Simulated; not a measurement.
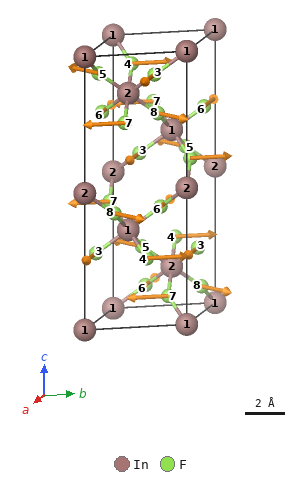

This is a relaxation of a crystal of InF3 (set up in R-3c). The starting structure is drawn; orange arrows show the displacements, magnified 30 times.

A ball-and-stick model of the conventional cell (3 times the calculation's cell), seen slightly off an axis. Lengths and directions refer to the drawn axes.

Case: the database's cell, atoms relaxed.

Method: DFT r2SCAN, scalar-relativistic, plane waves, PAW. (plane-wave cutoff 500 eV; k-point mesh 6 × 6 × 6; occupations gaussian; smearing width 0.02 eV; no spin polarisation; atoms relaxed in a fixed cell; force threshold 0.01 eV/Å; at most 40 steps)

Which element moves most?

Answer. Fluorine: up to 0.075 Å, against 0.000 Å for indium.

What happened in the run?

Answer. The largest moves, 0.075 Å, are those of F3, F4, F5, F6, F7 and F8. F7 goes along −b. In stays in place. The cell doesn't change. Some distances before and after: In1–F3 2.054 → 2.077 Å. Among the angles between lasting bonds that change: In1–F6–In2 146.8° → 142.9°. The space group stays R-3c (No. 167). The energy falls by 6.0 meV per atom in 3 geometry steps. The largest force component goes from 0.21 to 0.00012 eV/Å.

Run time: the r2SCAN relaxation behind this (8 atoms in its input) needed 24 s on 2 threads of Intel Xeon Platinum 8559C (Emerald Rapids), with a peak memory of 0.96 GiB. The command was `dft run input.yaml --threads 2 --pin off --max-ram 5120MiB --backend cpu --events-out ev --progress --plain --runs-dir out`. The host was shared, and the program was a development build.
